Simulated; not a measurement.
# BaHI: what the electrons do

Space group P4/nmm; not relaxed (largest force 0.6 eV/Å).

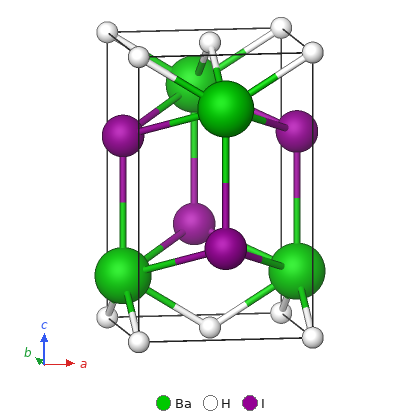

The conventional cell.

Input file:

```
crystal:
  lattice:
    - [4.828, 0.0, 0.0]
    - [0.0, 4.828, 0.0]
    - [0.0, 0.0, 7.867]
  atoms:
    - { symbol: Ba, position: [0.0, 0.5, 0.19] }
    - { symbol: Ba, position: [0.5, 0.0, 0.81] }
    - { symbol: H, position: [0.0, 0.0, 0.0] }
    - { symbol: H, position: [0.5, 0.5, 0.0] }
    - { symbol: I, position: [0.0, 0.5, 0.68] }
    - { symbol: I, position: [0.5, 0.0, 0.32] }
basis:
  ecutwfc: 420
  fft_grid_basis: typed
kpoints:
  mp_grid: { grid: [6, 6, 4] }
hamiltonian:
  xc: pbe
  pseudopotentials: { kind: paw }
scf:
  occupations: { method: gaussian, width: 0.05 }
output:
  forces: true
  stress: true
  eigenvalues: true
  bader: true
  write_density: true
  volumetric_format: npy
  elf: true
```

Run with:

```sh
dft run input.yaml --threads 2 --pin off --max-ram 4096MiB --backend cpu --events-out ev --progress --plain --runs-dir out
```

The picture shows the conventional cell (a = 4.83 Å, b = 4.83 Å, c = 7.87 Å, α = 90.00°, β = 90.00°, γ = 90.00°).

Computed with DFT PBE, scalar-relativistic, plane waves, PAW.

Core electrons are frozen (PAW), so the maps are meaningful between the atoms, not at the nuclei.

## 1. Bonding charge

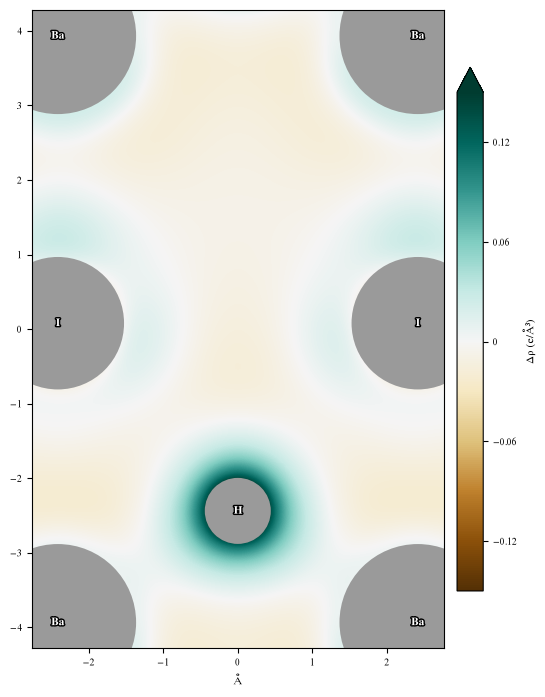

Density of the crystal less the sum of free-atom densities: a map on the (100) plane of the conventional cell, with grey discs over the atomic cores. Cores are masked to 1.0 Å (Ba), 0.4 Å (H) and 0.9 Å (I).

Describe the bonding charge.

Answer. Ba–H (2.84 Å): Δρ is +0.005 e/Å³ at the midpoint, so little or no bond charge builds up halfway. Ba–I (3.56 Å): Δρ is +0.007 e/Å³ at the midpoint, so little or no bond charge builds up halfway (this contact isn't in the plane drawn). Over the whole cell, outside the masked cores, the largest gain lies at the edge of the masked core of H, and the largest loss, 0.02 e/Å³, lies 1.7 Å from a barium nucleus and 2.3 Å from an iodine one. The rearranged charge, half the integral of |Δρ|, is about 0.17 e an atom. Bader charges: Ba +1.44, H −0.69 and I −0.75 e.

## 2. Change of volume

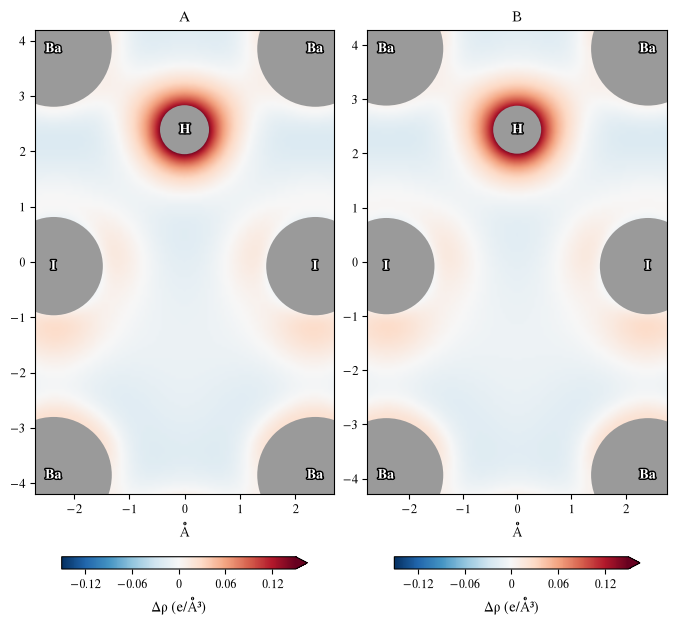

BaHI: deformation density on the (100) plane of the conventional cell at two volumes, with the same fractional coordinates and one colour scale. Grey discs cover the cores. Panel A has 94 % of the volume of panel B.

What changes between the database cell and the scaled one?

Answer. From B to A, Ba–H goes from 2.84 to 2.78 Å, and Δρ at its midpoint from +0.005 to +0.007 e/Å³.
- The pressure is −0.8 GPa in B and 0.9 GPa in A.
- Bader charges in B: Ba +1.44, H −0.69 and I −0.75 e; in A: Ba +1.42, H −0.68 and I −0.74 e.
- The rearranged charge is 0.17 e an atom in B and 0.17 e in A.
- The scaled cell isn't relaxed: forces reach 0.6 eV/Å.

## 3. Moving an atom

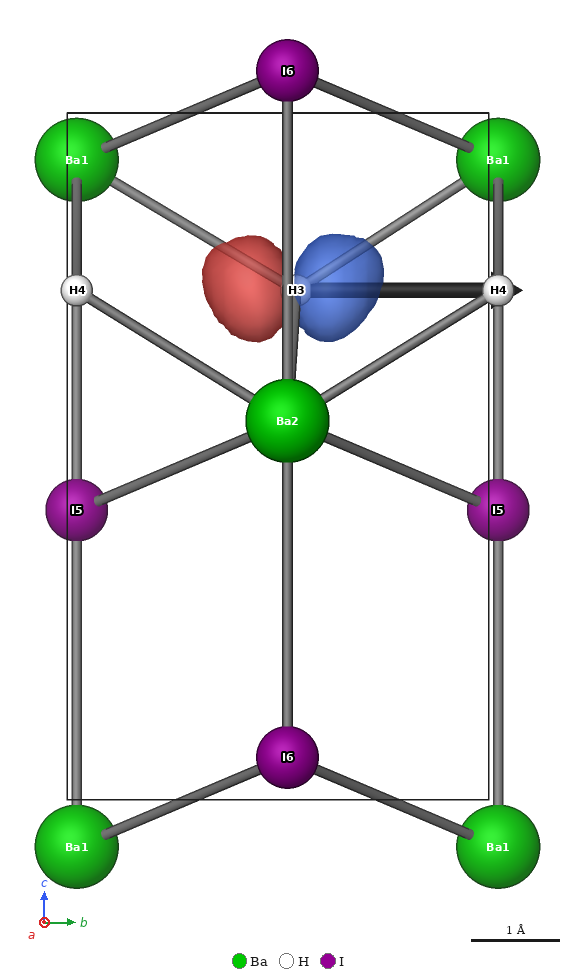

H3 was moved by 0.10 Å along [0 1 0] in the axes of the cell drawn (arrow, not to scale). Change of the density less the rigid motion of the neutral atom's own density: blue surfaces at +0.01 and red ones at −0.01 e/Å³, in the cell of the calculation (origin moved) seen along the a axis.

Not relaxed before the move (largest force component 0.6 eV/Å).

How do the electrons respond beyond following the atom?

Answer. About 0.06 e is rearranged in the cell. Outside the cores the largest gain lies at the edge of the masked core of H, and the largest loss lies there too, on other sides.

How much does the computed force on the atom change?

Answer. The force on it changes by 0.11 eV/Å along the move, against it: a stiffness of about 1.1 eV/Å² for this sublattice shift.

## 4. Putting it together

Charge passes from Ba (Pauling electronegativity 0.89, the largest loss an atom) to I (2.66, the largest gain), the direction that the scale predicts; the Bader charges fall short of whole formal charges, as they usually do. The two pressures give a mean stiffness −ΔP/Δln V of about 26 GPa over this range, with the atoms held at their fractional positions.

Timing: 3 timed runs behind this (inputs of 6 atoms) took 35 to 48 s of wall time each, on 2 threads of Arm Neoverse N1. The hosts were shared, and the program was a development build.
